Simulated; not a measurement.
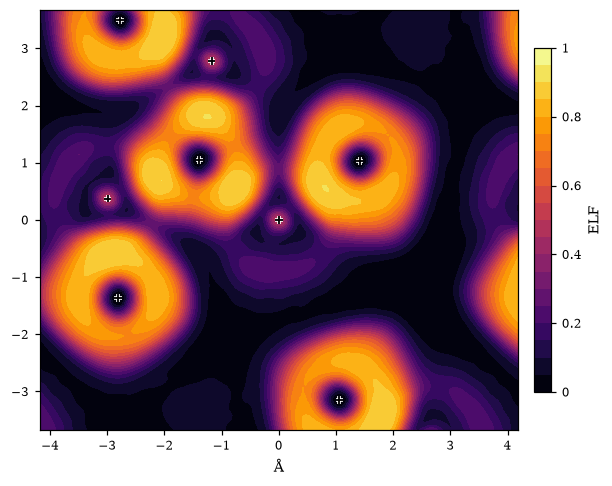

The electron localisation function on a plane through atoms (crosses mark nuclei in the plane).

Level of theory: DFT PBE, scalar-relativistic, plane waves, PAW.

Candidates:
A. TiPbO3, a = 3.84 Å, b = 3.84 Å, c = 4.78 Å, α = 90.00°, β = 90.00°, γ = 90.00°. Space group P4mm; computed without spin polarisation.
B. Ga16P15HN (cell charge +1, with a compensating background) (cell with a defect), a = 9.54 Å, b = 9.54 Å, c = 9.54 Å, α = 109.47°, β = 109.47°, γ = 109.47°. 
C. Si3N4, a = 7.66 Å, b = 7.66 Å, c = 2.93 Å, α = 90.00°, β = 90.00°, γ = 120.00°. Space group P6₃/m.

Which system is this?

Answer. Candidate C: Si3N4 on the (001) plane of the conventional cell, which holds Si and N. Si–N (1.75 Å): the ELF peaks at about 0.90 between the atoms, as expected for a shared but strongly polarised pair.

Cost: 3 timed runs behind this (inputs of 5 to 33 atoms) took 27 s to 2.1 min of wall time each, on 2 to 8 threads of AMD EPYC 7R43 (Zen 3) or Arm Neoverse N1. The hosts were shared, so the times are rough. The program was a development build.
